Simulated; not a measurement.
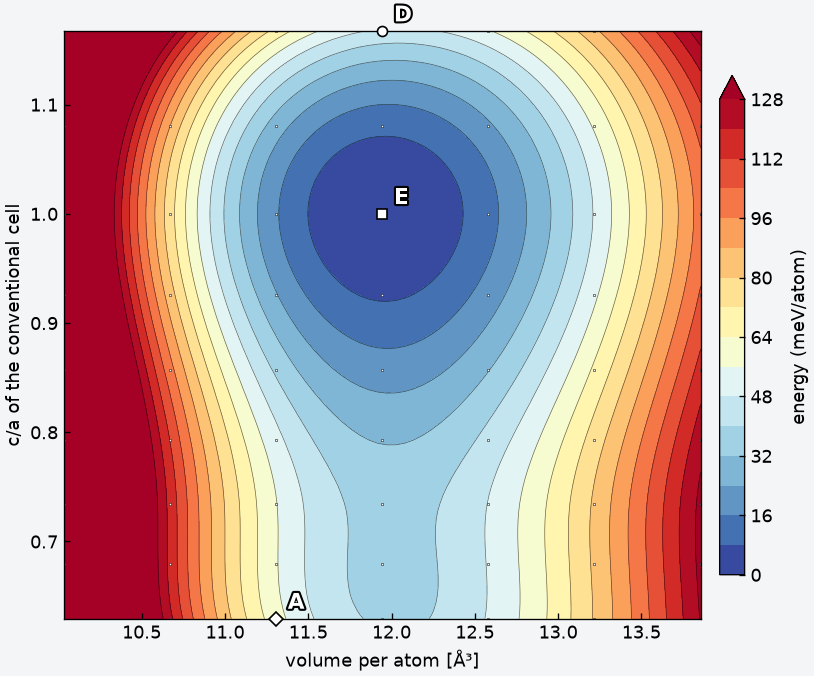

Cu (Fm-3m, No. 225; 1 atom in the cell). 
- The energy is mapped over volume and the cell's shape.
- First axis: volume per atom. Second axis: c/a of the conventional cell.
- Nothing is relaxed (symmetry fixes all fractional coordinates).
- Grid: 7 × 9 points.
- Points are written as (first, second).
- Energies: meV/atom, counted from the lowest grid point.
- These are results of DFT PBE, scalar-relativistic, plane waves, PAW, not measurements. Settings: cutoff 520 eV, k-mesh 24×24×24, gaussian smearing 0.15 eV, no spin polarisation.

In the figure: filled contours, dots at the grid points, one colour for all values above the top of the scale, lettered points. Between grid points the surface is interpolated.

> Which space group has the cell at each letter?

A: I4/mmm; D: I4/mmm; E: Fm-3m.

> Rank the lettered points by energy, lowest first.

E (0 meV/atom), D (47 meV/atom), A (59 meV/atom).

PAW datasets: the set soft_1.

Cost: the run behind this took 25 min of wall time on one thread of Arm Neoverse N1. Command: `dft run input.yaml --threads 1 --pin off --max-ram 2048MiB --backend cpu --events-out ev --progress --plain --runs-dir out`. The host was shared, and the program was a development build.
